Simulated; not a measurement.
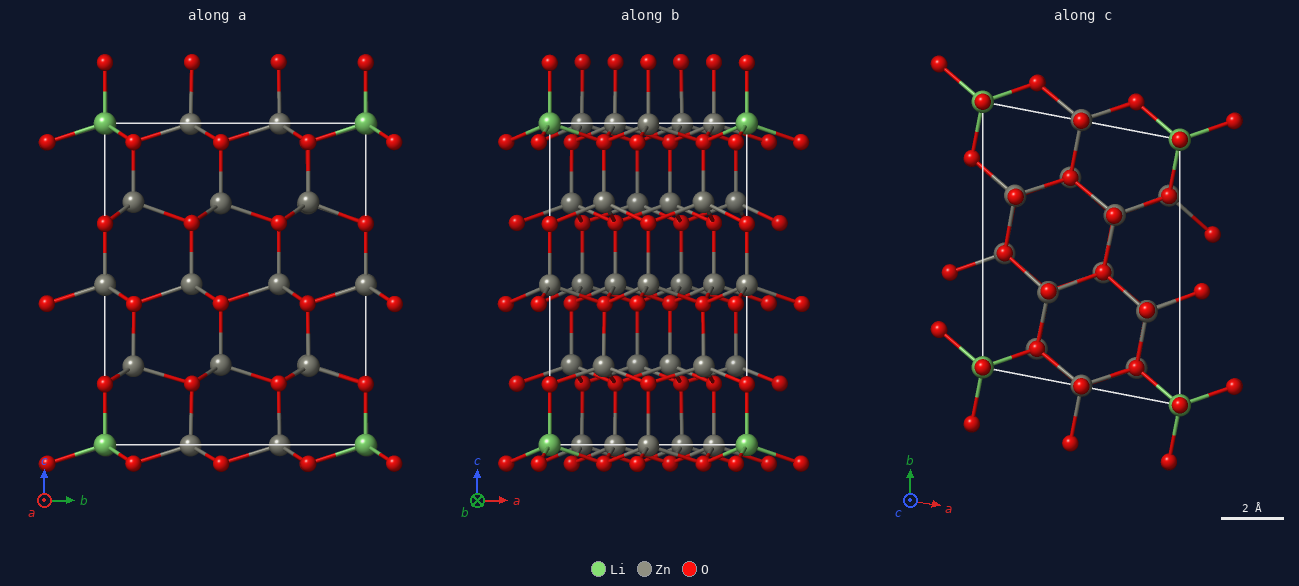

The crystal in a ball-and-stick representation, seen along the a axis, along the b axis and along the c axis. The wireframe shows the cell (the run's own, in a reduced setting). Some neighbours outside the box are added.

Cell constants: a = 6.499 Å, b = 8.597 Å, c = 10.408 Å, α = 90.00°, β = 90.00°, γ = 100.89°.

The composition is LiZn23O24.

What does the coordination shell of Li look like?

Answer. Four O in a tetrahedral arrangement at about 2.0 Å.

How many neighbours does Zn have, and of what kind?

Answer. Four O in a tetrahedral arrangement at about 1.9 to 2.0 Å.

What kind of network do the bonds form?

Answer. The bonds build a three-dimensional framework.

The initial geometry was a measured structure from the Crystallography Open Database, repeated into a supercell with a point defect put in. The atoms were relaxed in a fixed cell with the program, DFT, PBE, plane-wave PAW, scalar-relativistic, frozen cores.

Run time: the run behind this (48 atoms in its input) took 6.7 min of wall time on 4 threads of Intel Xeon Platinum 8259CL (Skylake/Cascade Lake), with a peak memory of 4.9 GiB. The host was shared with other jobs. The program was a development build.
